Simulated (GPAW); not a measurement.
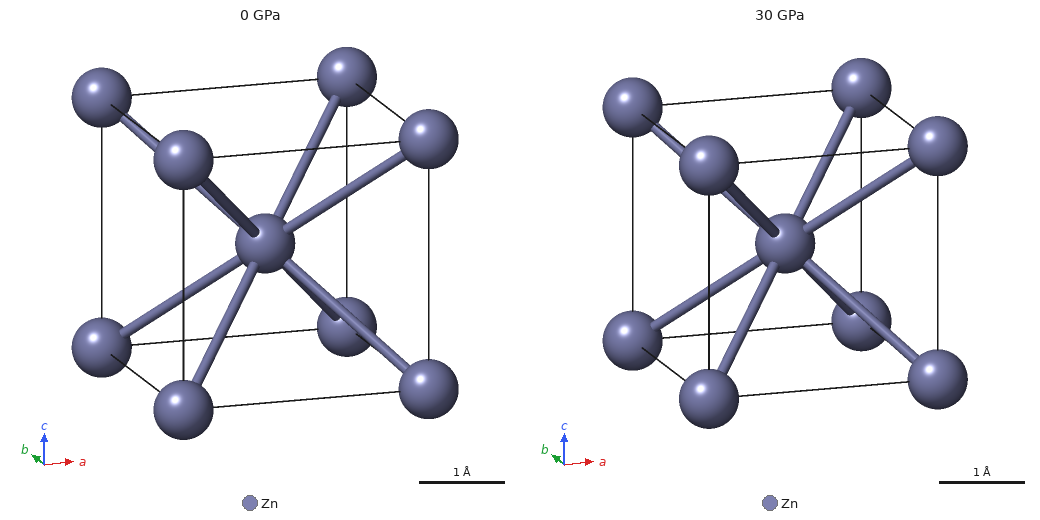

Zn, body-centred cubic (W type), space group Im-3m (No. 229), relaxed (cell and atoms) under a series of hydrostatic pressures; the conventional cell is drawn at the lowest and the highest, to one scale (sticks follow a distance rule). The start was a structure listed in the Materials Project. This isn't the form of Zn at room conditions, which is hcp.

Alike in all runs: GPAW 26.7.0; functional PBEsol; potentials PAW data sets generated in the run's folder for this functional; cutoff 600 eV; k mesh 12 × 12 × 12 on the run's cell of 1 atom; occupations fermi-dirac, width 0.05 eV; no spin polarisation; no spin-orbit coupling.

| pressure (GPa) | volume (Å³/atom) | a (Å) |
| --- | --- | --- |
| -0.1 | 14.240 | 3.054 |
| 2.0 | ? | ? |
| 5.0 | 13.520 | 3.001 |
| 10.0 | 12.976 | 2.961 |
| 19.9 | 12.155 | 2.897 |
| 29.9 | 11.567 | 2.849 |

Fit a third-order Birch-Murnaghan equation to the rows given and use it to fill in the volume that is left out.

Answer. The fit gives V0 = 14.23 Å³/atom, B0 = 85 GPa and B0′ = 5.0, which puts the volume at 2.0 GPa at 13.92 Å³/atom. The run gave volume 13.911 Å³/atom; a 3.030 Å.

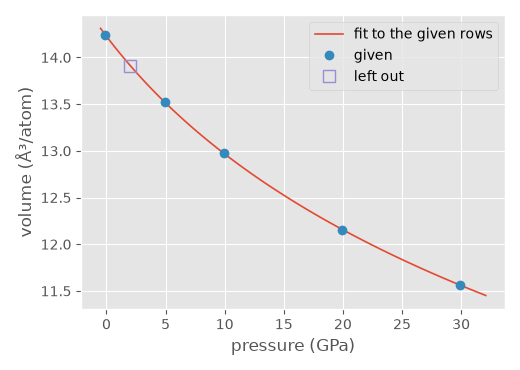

Volume against pressure, with the fit. The structure was kept in its own symmetry, so a change to another phase within this range wouldn't be seen.

Caveat: the grids may change between steps.

Run times: 6 timed runs behind this (PBEsol cell relaxation) took 26 to 32 s of wall time each (median 32 s), on one thread of Arm Neoverse V2. The hosts were shared with other jobs.
